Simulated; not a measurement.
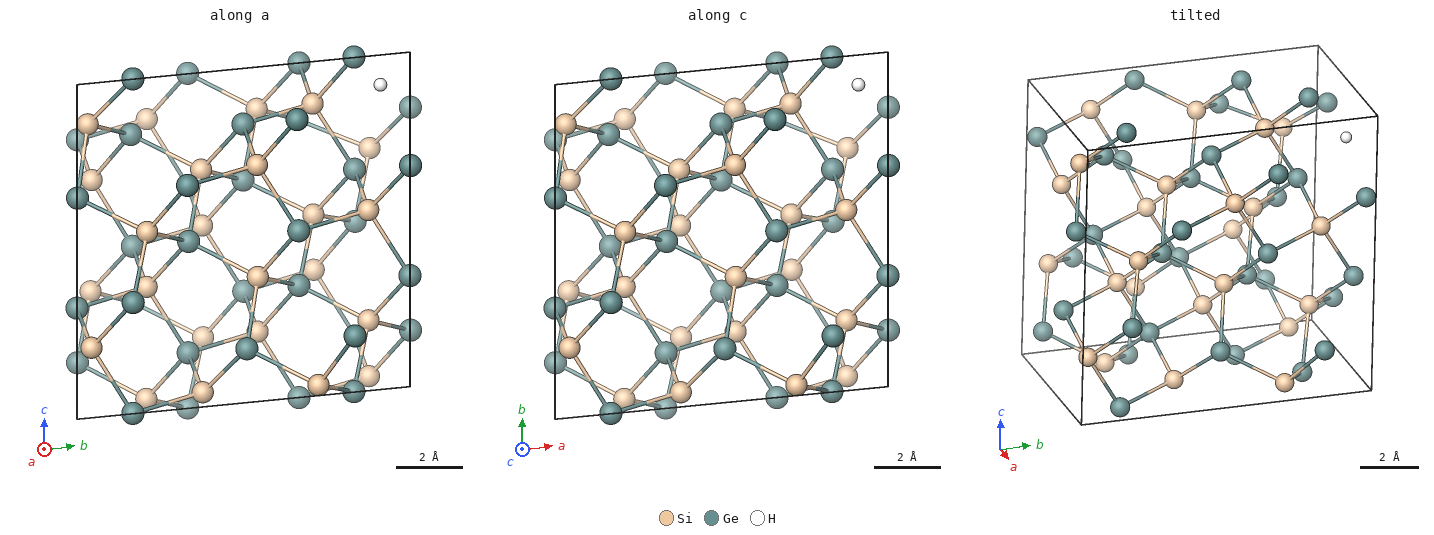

This ball-and-stick model is shown along the a axis, along the c axis and slightly off an axis. The parallelepiped is the simulation cell. Cell: a = 10.226 Å, b = 10.226 Å, c = 10.226 Å, α = 83.80°, β = 83.80°, γ = 83.80°.

Description:

It has the composition Si$_{24}$Ge$_{24}$H. It belongs to space group R3 (No. 146) and has a rhombohedral (trigonal R) lattice. One cell contains 24 Si, 24 Ge, 1 H, 49 atoms in all. Each Si atom is coordinated by four Ge in a distorted tetrahedral arrangement at about 2.4 to 2.5 Å. Each Ge has four Si in a distorted tetrahedral arrangement at about 2.4 to 2.5 Å. The bonds build a three-dimensional framework; H atoms get no bond from the drawing's distance rule.

Its origin is a structure listed in the Materials Project, repeated into a supercell with a point defect put in. The atoms were relaxed in a fixed cell with DFT PBE, scalar-relativistic, plane waves, PAW.

Cost: a run of the PBE relaxation behind this (49 atoms in its input) took 11 min on 4 threads of Arm Neoverse V1, with a peak memory of 4.6 GiB. The host was shared with other jobs. The program was a development build.
